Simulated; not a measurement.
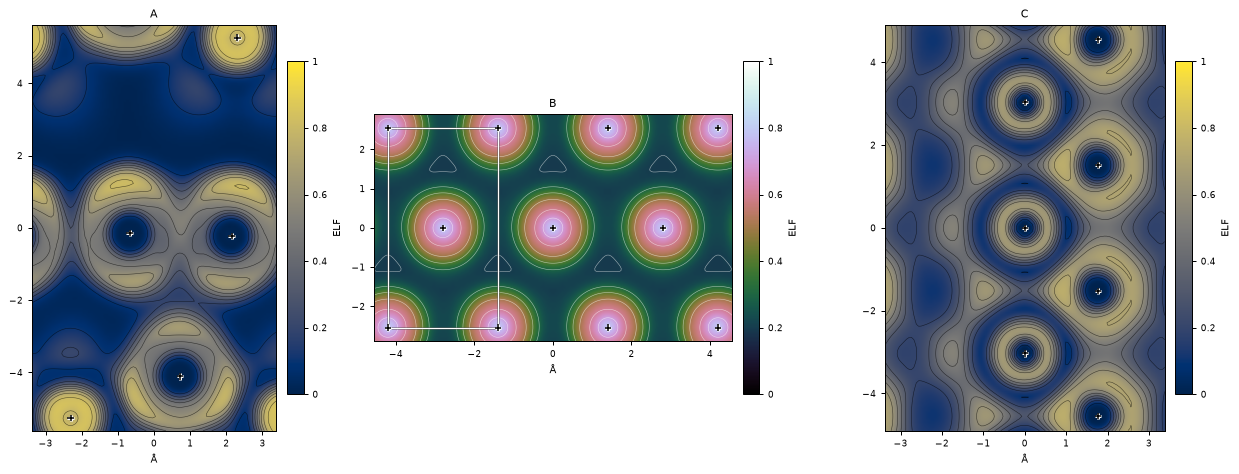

The ELF of 3 systems, each on a plane through atoms (crosses mark nuclei in the plane).

The calculation used Kohn-Sham DFT of a periodic cell, PBEsol, built-in PAW.

System 1: HfTe₃, the (010) plane of the conventional cell. Space group P2₁/m; a cell that goes back to a database of computed crystals (as listed there, or changed since), not necessarily the ambient phase; not relaxed (largest force 0.5 eV/Å); computed pressure about −5 GPa in this cell.

```xyz
8
Lattice="6.0634 0.0000 0.0000 0.0000 4.0627 0.0000 -1.4469 0.0000 10.5240" Properties=species:S:1:pos:R:3 pbc="T T T"
Hf    3.1048    1.0157    8.8504
Hf    1.5116    3.0470    1.6736
Te    0.1194    1.0157    3.4379
Te    4.4971    3.0470    7.0861
Te    0.0641    1.0157   10.0028
Te    4.5524    3.0470    0.5213
Te    2.9406    1.0157    3.3680
Te    1.6758    3.0470    7.1560
```

System 2: Au, the (001) plane of the conventional cell. Space group Cmcm; a cell that goes back to a database of computed crystals (as listed there, or changed since), not necessarily the ambient phase; computed pressure about −2 GPa in this cell.

```yaml
crystal:
  lattice:
    - [2.80368, 0.00000, 0.00000]
    - [0.00000, 5.07756, 0.00000]
    - [0.00000, 0.00000, 4.86033]
  atoms:
    - { symbol: Au, position: [0.00000, 0.66533, 0.75000] }
    - { symbol: Au, position: [0.50000, 0.16533, 0.75000] }
    - { symbol: Au, position: [0.00000, 0.33467, 0.25000] }
    - { symbol: Au, position: [0.50000, 0.83467, 0.25000] }
```

System 3: TiB, the (001) plane of the conventional cell. Space group Pnma.

```
Ti B
1.0
     6.05625    0.00000    0.00000
     0.00000    3.03439    0.00000
     0.00000    0.00000    4.52714
Ti B
4 4
Cartesian
  4.1020 0.7586 1.7105
  1.9543 2.2758 2.8167
  4.9824 2.2758 3.9741
  1.0738 0.7586 0.5531
  3.2113 0.7586 4.0748
  2.8450 2.2758 0.4523
  5.8731 2.2758 1.8113
  0.1831 0.7586 2.7159
```

Q: Which map belongs to which system?

A: Panel A is system 1, HfTe₃: the plane holds Hf and Te. Te–Te (2.82 Å): the ELF reaches about 0.50 near the midpoint. Panel B is system 2, Au: the plane holds Au. Au–Au (2.80 Å): the ELF is about 0.20 at the midpoint: no localised pair shows between them. Panel C is system 3, TiB: the plane holds Ti and B. Ti–B (2.33 Å): the ELF peaks at about 0.65 in the valence shell of B, 0.8 Å from its nucleus, and is about 0.25 at the midpoint.

Wall-clock times: PBEsol single point (2 runs, 2 to 8 atoms), 4.2 to 13 s each on 1 to 4 threads; PBEsol cell relaxation (8 atoms), 28 s on 4 threads. They ran on various Arm Neoverse and Intel Xeon processors. Launch command of the longest: `dft run input.yaml --threads 4 --pin off --max-ram 11264MiB --backend cpu --events-out ev --progress --plain --runs-dir out`. This isn't a like-for-like benchmark. The hosts were shared, and the program was a development build.
